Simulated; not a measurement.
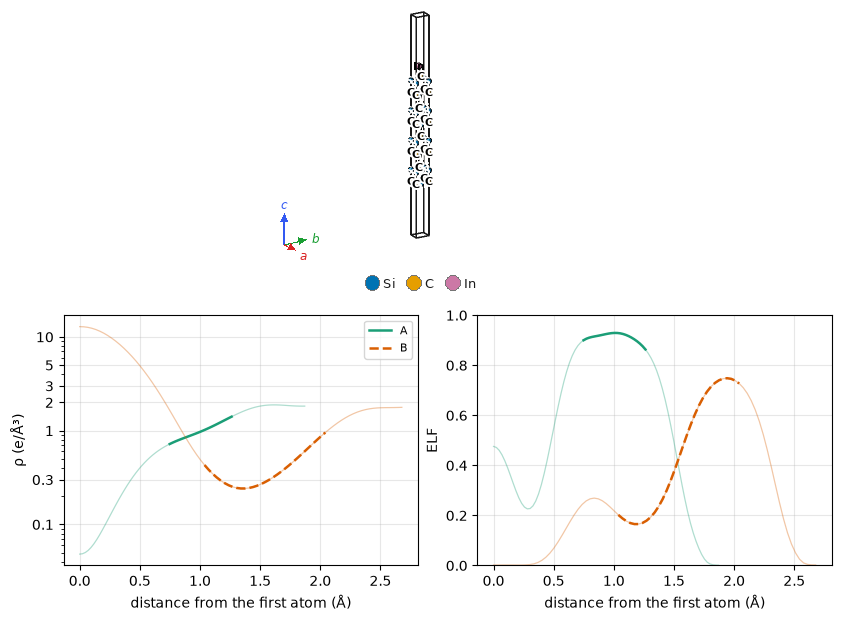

The picture shows: InSi₈C₈ (slab). Valence pseudo-density and electron localisation function along straight lines between neighbouring atoms. Thin, pale parts lie inside the atomic spheres. The structure is drawn too.

Relaxed with some atoms or directions held in place (force components of up to 0.3 eV/Å remain); spin-polarised.

Method: DFT LDA, scalar-relativistic, plane waves, PAW.

In a PAW calculation such maps are meaningful between the atoms, not at the nuclei.

```cif
data_structure
_symmetry_space_group_name_H-M 'P 1'
_symmetry_Int_Tables_number 1
_cell_length_a 3.0584
_cell_length_b 3.0584
_cell_length_c 37.1417
_cell_angle_alpha 90.000
_cell_angle_beta 90.000
_cell_angle_gamma 120.000
_cell_volume 300.88
loop_
_atom_site_label
_atom_site_type_symbol
_atom_site_fract_x
_atom_site_fract_y
_atom_site_fract_z
_atom_site_occupancy
Si1 Si 0.33333 0.66667 0.22885 1
C1 C 0.00000 0.00000 0.24573 1
Si2 Si 0.00000 0.00000 0.29626 1
C2 C 0.66667 0.33333 0.31295 1
Si3 Si 0.66667 0.33333 0.36364 1
C3 C 0.00000 0.00000 0.38051 1
Si4 Si 0.00000 0.00000 0.43104 1
C4 C 0.33333 0.66667 0.44773 1
Si5 Si 0.33333 0.66667 0.49845 1
C5 C 0.00000 0.00000 0.51529 1
Si6 Si 0.00000 0.00000 0.56586 1
C6 C 0.66667 0.33333 0.58249 1
Si7 Si 0.66667 0.33333 0.63324 1
C7 C 0.00000 0.00000 0.65003 1
Si8 Si 0.00000 0.00000 0.70073 1
C8 C 0.33333 0.66667 0.71741 1
In1 In 0.66667 0.33333 0.77162 1
```

Q: Which curve belongs to which contact (In–C and Si–C)? The first atom named is at distance zero.

A: Curve A: Si–C (1.87 Å): ρ at the midpoint is about 0.9 e/Å³; the ELF peaks at about 0.95 between the atoms: a shared electron pair. Curve B: In–C (2.68 Å): the density is about 0.24 e/Å³ at the midpoint; the ELF peaks at about 0.75 in the valence shell of C, 0.7 Å from its nucleus, and drops to about 0.15 between the two atoms.

Cost: the LDA relaxation behind this (17 atoms in its input) needed 11 min on 2 threads of Arm Neoverse N1, with a peak memory of 0.76 GiB. Launch command: `dft run input.yaml --threads 2 --pin off --max-ram 5120MiB --backend cpu --events-out ev --progress --plain --runs-dir out`. The host was shared, and the program was a development build.
